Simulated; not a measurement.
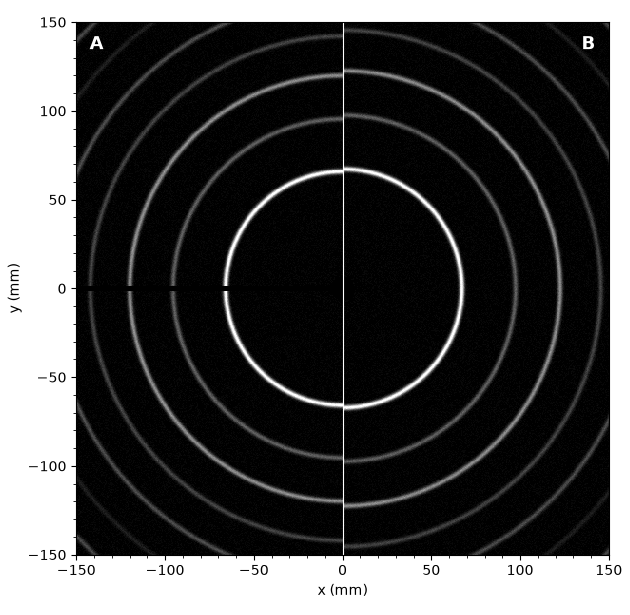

Simulated X-ray powder rings on a flat area detector normal to the beam: λ = 0.5594 Å, sample-to-detector distance 260 mm, axes in mm from the beam centre, for a fine-grained powder without texture. Kinematic intensities with B = 0.8 Å² for all atoms, without absorption; brightness goes as intensity to the power 0.6, clipped at the top, with counting noise. Reflections closer than the ring width show as one ring. The left and right halves show two different samples, each scaled to its strongest ring.

Both are W in Im-3m, with cells of different size. Origins: A, the input geometry of an electronic-structure calculation (not necessarily at equilibrium); B, coordinates from a relaxation with the program, DFT, LDA (PW92), plane waves (420 eV) with PAW, scalar-relativistic.

Which half has the larger cell, and by how much?

Answer. Half A: the volume of B is 5.7 % smaller than that of A, and a larger cell draws the rings inwards on average.
A: a = 3.198 Å, b = 3.198 Å, c = 3.198 Å, α = 90.00°, β = 90.00°, γ = 90.00°; 110 at 65.8 mm (d = 2.26 Å), 200 at 95.4 mm (d = 1.599 Å), 211 at 119.8 mm (d = 1.305 Å), 220 at 142.0 mm (d = 1.130 Å).
B: a = 3.135 Å, b = 3.135 Å, c = 3.135 Å, α = 90.00°, β = 90.00°, γ = 90.00°; 110 at 67.2 mm (d = 2.22 Å), 200 at 97.5 mm (d = 1.568 Å), 211 at 122.6 mm (d = 1.280 Å), 220 at 145.5 mm (d = 1.109 Å).

Timing: of two timed runs behind this, the shorter took 0.54 s of wall time and the longer 2.6 s, on 4 threads (processor not recorded). The program was a development build.
